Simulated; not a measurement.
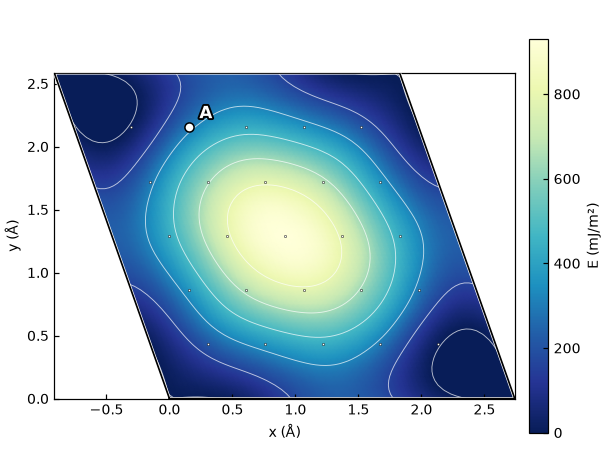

Ti (Im-3m, No. 229; 4 atoms in the cell). Gamma surface: rigid slide across a plane, one fault a cell; the plane is (0 1 1) of the conventional cell. Places are given modulo a cell vector. The map is drawn in real space over the plane of the slide. Nothing is relaxed (rigid halves, spacing across the cut fixed). The grid has 6 × 6 points; 13 points were computed and 23 follow by symmetry. Energies are in mJ/m², from the lowest grid point. The calculation used DFT LDA, scalar-relativistic, plane waves, PAW. Settings: cutoff 520 eV, k-mesh 17×17×5 in the order of the run's cell vectors, gaussian smearing 0.15 eV, no spin polarisation.

The picture shows a smooth colour map with a few white contour lines, dots at the grid points, the outline of one cell of the plane, the point A. Between grid points the surface is interpolated.

Is A at rest? If not, where is it pushed?

A, at (2/6, 5/6) of the cell vectors, is not a stationary point. The computed force is 0.35 eV/Å in the plane, pointing up and left in the picture (components −0.24 and 0.26 eV/Å, for the cell of 7.08 Å², or 800 mJ/m² for each Å).

PAW datasets: the set soft_1.

Cost: the run behind this (4 atoms in its input) took 16 min on 2 threads of Arm Neoverse N1. Launch command: `dft run input.yaml --threads 2 --pin off --max-ram 4096MiB --backend cpu --events-out ev --progress --plain --runs-dir out`. The host was shared with other jobs. The program was a development build.
